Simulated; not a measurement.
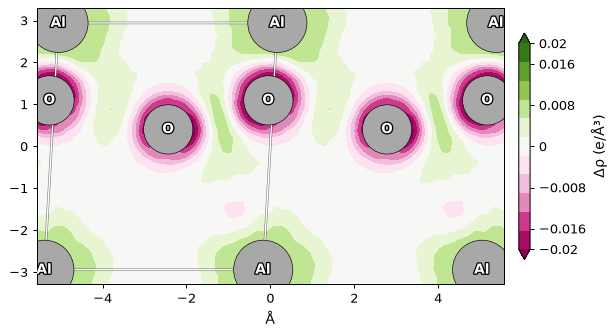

Al₂O₃. Difference of the valence pseudo-densities of two functionals at the same geometry, on the (011̄) plane of the calculation cell: one of PBE and r2SCAN less the other.

Both computed with an electronic-structure code (plane waves, PAW), on the same k-point mesh. Grey discs cover the atomic cores.

```
Al O
1.0
     4.36930   -2.85257    0.02472
     4.36930    2.85257    0.02472
    -2.13101    0.00000    4.62286
Al O
4 6
Direct
  0.07428 0.25614 0.57990
  0.92572 0.74386 0.42010
  0.25614 0.07428 0.07990
  0.74386 0.92572 0.92010
  0.17706 0.39528 0.34978
  0.04146 0.95854 0.25000
  0.60472 0.82294 0.15022
  0.82294 0.60472 0.65022
  0.95854 0.04146 0.75000
  0.39528 0.17706 0.84978
```

Question: Which was subtracted from which, and what does the map show?

Answer: It is PBE less r2SCAN. Against r2SCAN, PBE gives more density around Al (+0.004 e/Å³ on average at 1.0 Å from the nucleus) and less density around O (−0.013 e/Å³ on average at 0.7 Å from the nucleus).

Wall time of the runs with 10 atoms in the input: PBE band structure, 5.3 s; r2SCAN relaxation, 41 s. They ran on 4 threads of Arm Neoverse V2. Each time covers all that its run computed. The hosts were shared with other jobs. The program was a development build.
